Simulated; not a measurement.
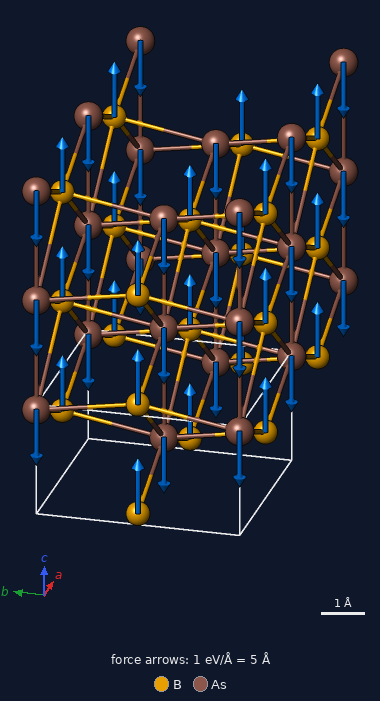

A changed version of a symmetric starting cell of BAs (made from another compound by putting B in place of Ga), with the computed forces as blue arrows. Besides, all lengths are scaled by +4.1 % (volume +12.9 %). The picture is a ball-and-stick view of the conventional cell (2 times the calculation's cell), repeated 2 × 1 × 3 with one cell outlined, seen from a free direction. Lengths and directions refer to the drawn axes.

These are results of DFT PBEsol, scalar-relativistic, plane waves, PAW, not measurements. Settings: plane-wave cutoff 420 eV; k-point mesh 18 × 18 × 18; occupations gaussian; smearing width 0.1 eV; no spin polarisation.

### Describe the distortion and the response.

The atoms keep their fractional coordinates. No relaxation follows. The starting cell wasn't computed here and needn't be at equilibrium, so the pressure needn't be due to the change alone. The pressure is −21.1 GPa (not all of it need come from the change, since the unchanged cell can be under pressure at this level too). The principal stresses (compression positive) are −13.3 GPa along c, −23.7 GPa along a, −26.2 GPa along b. The largest forces, 0.29 eV/Å, act on B and As; on the As atom it points along −c. Near-neighbour distances before and after: As–B 2.843 → 2.961 Å, As–As 2.689 → 2.800 Å, As–B 2.433 → 2.534 Å, As–B 2.416 → 2.516 Å. The space group stays Imm2 (No. 44).

Timing: the PBEsol single point behind this (2 atoms in its input) needed 52 s on one thread (processor not recorded). The program was a development build.
